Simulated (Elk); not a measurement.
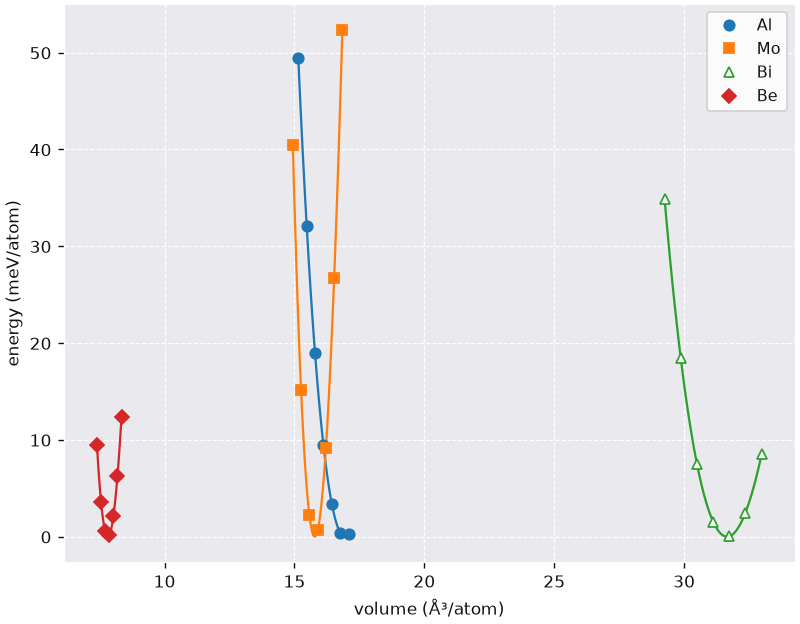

Plotted: energy against volume, with one curve for each element, for Al, Be, Bi and Mo (all in space group Im-3m (No. 229)).

Computed with Elk 11.2.3 (patched build): all-electron LAPW DFT, no spin polarisation; energies at scaled volumes of the given cell, shape and fractions fixed, counted from the fit's minimum, third-order Birch-Murnaghan fit. Level: PBE.

- occupations: Fermi–Dirac
- smearing width: 0.05 eV
- potentials: APW+lo converged

Settings that differ: Al: k mesh 12×12×12; Mo: k mesh 12×12×12; Bi: k mesh 9×9×9; Be: k mesh 15×15×15.

Question: Order the curves by fitted equilibrium volume, smallest first.

Answer: Be 7.819, Mo 15.780, Al 16.941, Bi 31.656 Å³/atom.

Question: Order the curves by fitted bulk modulus, smallest first.

Answer: Bi 52.8, Al 69.6, Be 124.0, Mo 262.0 GPa.

Caveats: spin-orbit coupling left out, heavy elements (Bi).

Cost: 4 timed runs behind this (PBE single point) took 59 s to 2 min of wall time each, on 4 threads of various Arm Neoverse and Intel Xeon processors. Launch command: `OMP_NUM_THREADS=4 elk`. The hosts were shared, so the times are rough.
